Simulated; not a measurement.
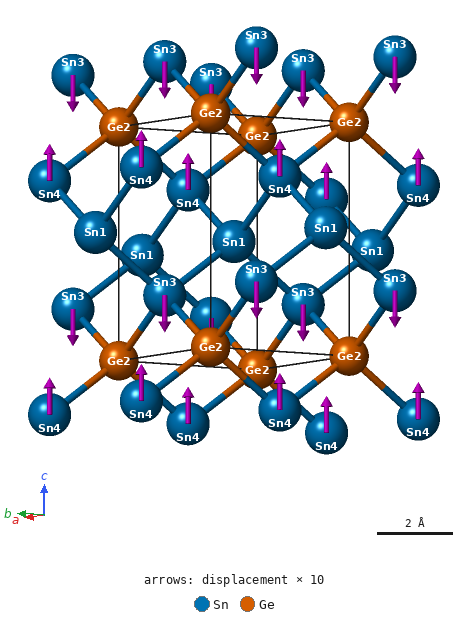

A relaxation of solid Sn3Ge (set up in P-4m2). The starting structure is drawn; purple arrows show the displacements (the part carried along by the change of the cell is left out), magnified 10 times.

Style: ball-and-stick. Shown: the cell of the calculation, from a free direction.

Case: 1 of 4 Sn sites taken by Ge, cell and atoms relaxed.

The calculation used DFT r2SCAN, scalar-relativistic, plane waves, PAW. Settings: plane-wave cutoff 500 eV; k-point mesh 10 × 10 × 8; occupations gaussian; smearing width 0.1 eV; no spin polarisation; cell and atoms relaxed; force threshold 0.015 eV/Å; at most 60 steps.

Question: Atoms of which element are displaced furthest, and by how much?

Answer: Tin: up to 0.10 Å, against 0.00 Å for germanium.

Question: Describe the change and its energy.

Answer: The largest moves relative to the cell, 0.10 Å, are those of Sn3 and Sn4. Sn4 goes along +c. Ge stays in place. Cell: a = b 4.484 → 4.488 Å (+0.1 %), c 6.342 → 6.371 Å (+0.5 %). Volume +0.6 %. Some distances before and after: Sn1–Sn3 2.746 → 2.811 Å, Ge2–Sn3 2.746 → 2.695 Å. Among the angles between lasting bonds that change: Sn3–Sn1–Sn3 109.5° → 105.9°, Ge2–Sn3–Ge2 109.5° → 112.8°, Sn3–Ge2–Sn3 109.5° → 112.8°. The space group stays P-4m2 (No. 115). Over 3 accepted moves (4 points after the start) the energy falls by 0.118 eV per cell of the calculation. The largest force component goes from 1.2 to 0.01 eV/Å. The pressure goes from 0.69 to −0.06 GPa. At 1 point the geometry stayed and the basis and grid were re-selected for the new cell (energy shift of 0.1 meV per cell of the calculation at most each time).

Run time: the r2SCAN cell relaxation behind this (4 atoms in its input) needed 16 min of wall time on one thread of AMD EPYC (Zen 3), with a peak memory of 0.91 GiB. Command: `dft run input.yaml --threads 1 --pin off --max-ram 2560MiB --backend cpu --events-out ev --progress --plain --runs-dir out`. The host was shared with other jobs. The program was a development build.
